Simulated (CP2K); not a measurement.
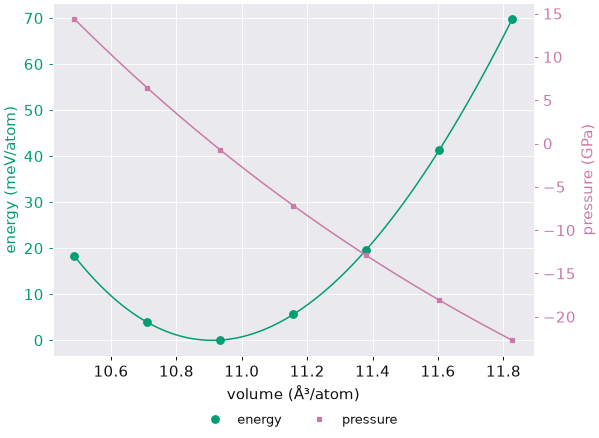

Calculation (CP2K 2026.2): DFT in Gaussian orbitals with a plane-wave density, no spin polarisation; energies at scaled volumes of the given cell, shape and fractions fixed, counted from the fit's minimum, third-order Birch-Murnaghan fit. Level: LDA.

- k mesh: 10×10×10
- occupations: Fermi–Dirac
- smearing width: 0.1 eV
- potentials: GTH PADE with UZH TZVP basis
- density cutoff: 6123 eV
- program settings: ngrids 5, basis sets Nb TZVP-MOLOPT-PBE-GTH-q13, basis sets C TZVP-MOLOPT-PBE-GTH-q4, cutoff ry 450 Ry, rel cutoff ry 60 Ry

Cell as given: a = 3.160 Å, b = 3.160 Å, c = 3.160 Å, α = 60.00°, β = 60.00°, γ = 60.00°; 2 atoms.

Energy and pressure against volume for NbC, space group Fm-3m (No. 225).

A third-order Birch–Murnaghan fit gives V0 = 10.91 Å³/atom, B0 = 335 GPa and B′ = 4.3. The energy is 18.29 meV/atom at volume 10.49 Å³/atom and 69.81 meV/atom at 11.83 Å³/atom; the lowest computed point is at volume 10.93 Å³/atom (0.06 meV/atom), and no other minimum shows. The pressure falls from 14.39 GPa at volume 10.49 Å³/atom to −22.72 GPa at 11.83 Å³/atom, and changes sign near 10.91 Å³/atom.

A run of the LDA equation of state behind this (2 atoms in its input) took 8.5 min of wall time on one thread of Intel Xeon 6975P-C (Granite Rapids). The host was shared with other jobs, which can slow a run.
